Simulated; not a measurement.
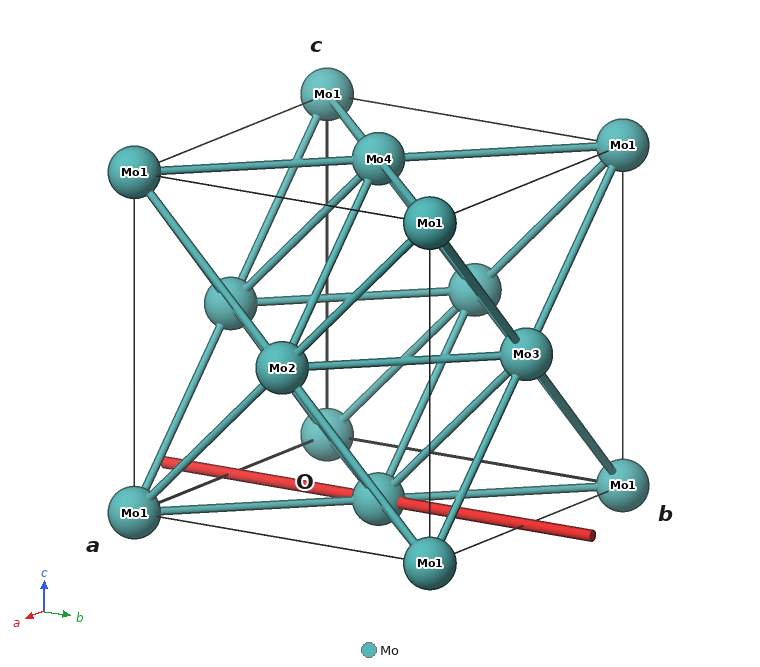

For Mo, the geometry relaxed with the program, DFT PBE, scalar-relativistic, plane waves, PAW: the coloured rod is the axis of a symmetry operation of the crystal. Geometry calculated from the standardised cell; symmetry tolerance 0.002 Å.

a = 4.002 Å, b = 4.002 Å, c = 4.002 Å, α = 90.00°, β = 90.00°, γ = 90.00°.

```json
{"atom": "Mo1", "x": "0.0000", "y": "0.0000", "z": "0.0000"}
{"atom": "Mo2", "x": "0.0000", "y": "0.5000", "z": "0.5000"}
{"atom": "Mo3", "x": "0.5000", "y": "0.0000", "z": "0.5000"}
{"atom": "Mo4", "x": "0.5000", "y": "0.5000", "z": "0.0000"}
```

Take the operation x, y, z → −z+1/2, y, x−1/2.

Q: What kind of operation is it, and where does it lie?

A: It is a 4-fold rotation, about the line along [0 1 0] through (1/2, 1/2, 0).

Q: Onto which atom does it carry each atom (up to whole multiples of a, b and c)?

A: Mo1 → Mo3, Mo2 → Mo2, Mo3 → Mo1, Mo4 → Mo4.

Q: What is the crystal's space group?

A: No. 225, Fm-3m.

The PBE cell relaxation behind this took 8.3 s of wall time on one thread of Intel Xeon Platinum 8488C (Sapphire Rapids). The host was shared, so the time is rough. The program was a development build.
